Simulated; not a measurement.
# WN2 (slab): what the fields show

Input

```
crystal:
  lattice:
    - [2.9919865448, 0.0, 0.0]
    - [0.0, 5.4371901715, 0.0]
    - [0.0, 0.0, 27.444471986]
  atoms:
    - { symbol: "N", position: [0.5, -0.1475758018, 0.2627656311] }
    - { symbol: W, position: [0.5, 0.8871592725, 0.3261206036] }
    - { symbol: "N", position: [0.0, 1.0296313374, 0.3570595203] }
    - { symbol: "N", position: [0.5, 0.5782835204, 0.3628478628] }
    - { symbol: W, position: [0.0, 0.6513233429, 0.4102983283] }
    - { symbol: "N", position: [0.5, 0.8082989798, 0.4483170902] }
    - { symbol: "N", position: [0.0, 0.3999262462, 0.4581995792] }
    - { symbol: W, position: [0.5, 0.5458773931, 0.5000105774] }
    - { symbol: "N", position: [0.0, 0.6917765369, 0.541818407] }
    - { symbol: "N", position: [0.5, 0.2833166287, 0.5516923984] }
    - { symbol: W, position: [0.0, 0.4402753931, 0.589700049] }
    - { symbol: "N", position: [0.5, 0.5132489859, 0.6371595569] }
    - { symbol: "N", position: [0.0, 0.0619179071, 0.6429175454] }
    - { symbol: W, position: [0.5, 0.2043329993, 0.6738676963] }
    - { symbol: "N", position: [0.5, 1.2389820591, 0.7372251542] }
basis:
  ecutwfc: 420
kpoints:
  mp_grid: { grid: [12, 7, 1] }
  band_path:
    path: [[0.5, 0, 0], [0, 0, 0], [0, 0.5, 0], [0.5, 0.5, 0], [0, 0, 0]]
    npoints: 12
hamiltonian:
  xc: pbesol
scf:
  occupations: { method: gaussian, width: 0.05 }
  n_extra_bands: 72
output:
  forces: true
  eigenvalues: true
  populations: true
  fatbands: true
  write_density: true
  write_potential: true
  elf: true
  volumetric_format: npy
magnetization:
  noncollinear: true
  spin_orbit: true
efield:
  axis: 3
  dipole_correction: true
  ramp_width: 0.04
```

Launched as:

```sh
dft run input.yaml --threads 4 --pin off --max-ram 9216MiB --backend cpu --events-out ev --progress --plain --runs-dir out
```

Computed with DFT PBEsol, spin-orbit coupling, plane waves, PAW.

The density is the valence pseudo-density of a PAW calculation; it isn't the true density close to the nuclei.

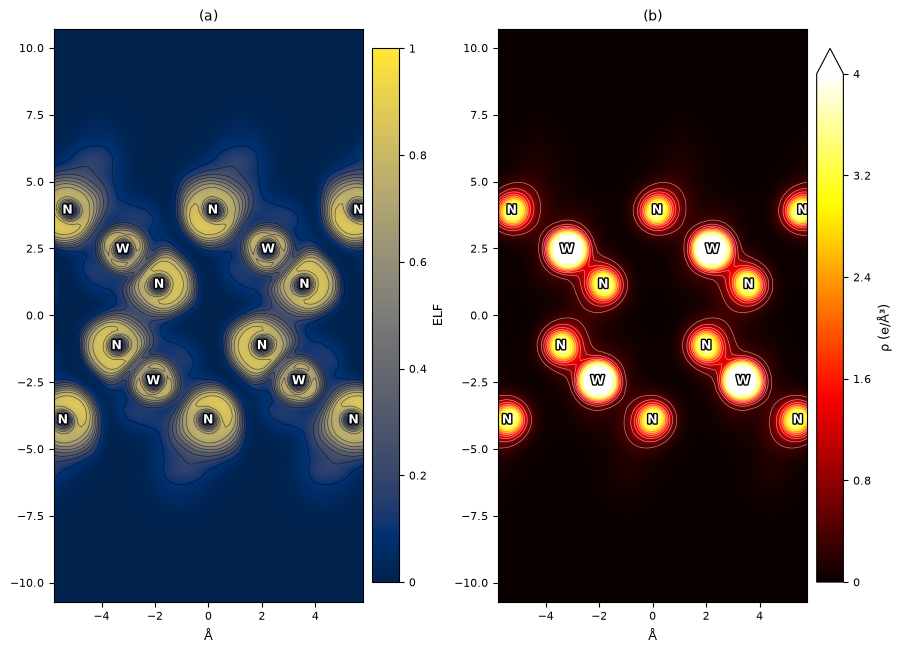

Figure 1. (a) electron localisation function; (b) valence charge density (pseudo) on the (100) plane of the calculation cell, a cut from vacuum to vacuum.

Q: What do the fields say about this system?

A:
- The plane passes through N and W nuclei.
- W–N (1.90 Å): ρ is about 1.3 e/Å³ halfway; the ELF peaks at about 0.80 in the valence shell of N, 0.6 Å from its nucleus, and is about 0.35 at the midpoint.
- The density dies away to nearly zero in the vacuum.
- The features right at W lie inside the PAW spheres, where the map follows smoothed inner orbitals and isn't to be read closely.

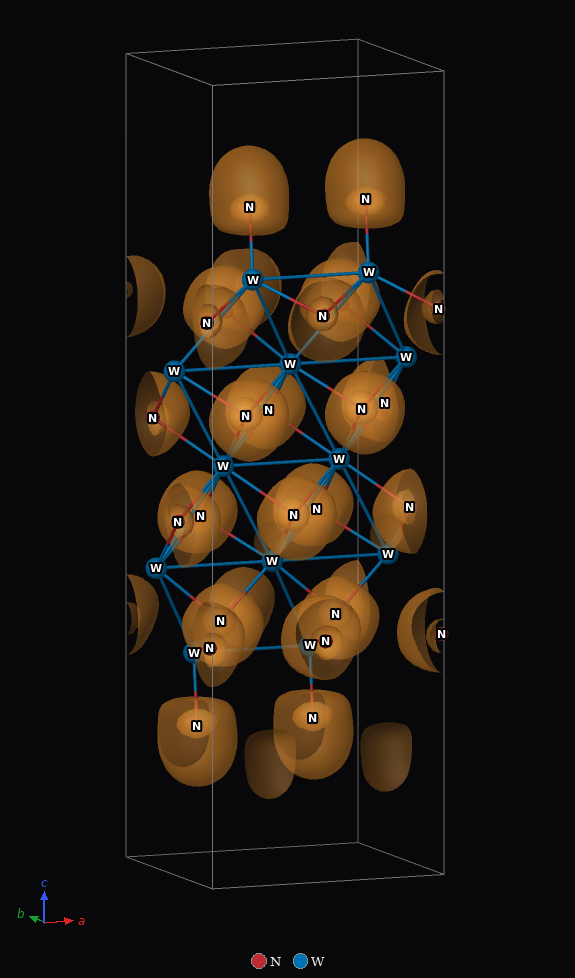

Figure 2. Isosurface of the ELF at 0.65 (orange), seen slightly off an axis. Only the valence region is drawn (cores and ρ < 0.01 e/Å³ removed). Sticks mark near contacts.

Q: Where are the electrons localised?

A: The ELF exceeds this value in two lobes on N, pointing away from the bonds (lone pairs) and eight regions wrapped around N (the valence shell of each), counted in one cell of 15 atoms. Counts are for one cell; the picture repeats the cell along the surface. Profiles from the grid: W–N (1.75 Å): the ELF peaks at about 0.80 in the valence shell of N, 0.5 Å from its nucleus, and is about 0.45 at the midpoint. W–W (2.94 Å): the ELF is about 0.25 at the midpoint; no shared electron pair shows on this line.

Q: Does the calculation give a band gap?

A: It has no gap at the Fermi level at this level of theory.

Time and hardware: the PBEsol single point with spin-orbit coupling behind this (15 atoms in its input) took 27 min of wall time on 4 threads of Arm Neoverse V1, with a peak memory of 7.7 GiB. The host was shared, so the time is rough. The program was a development build.
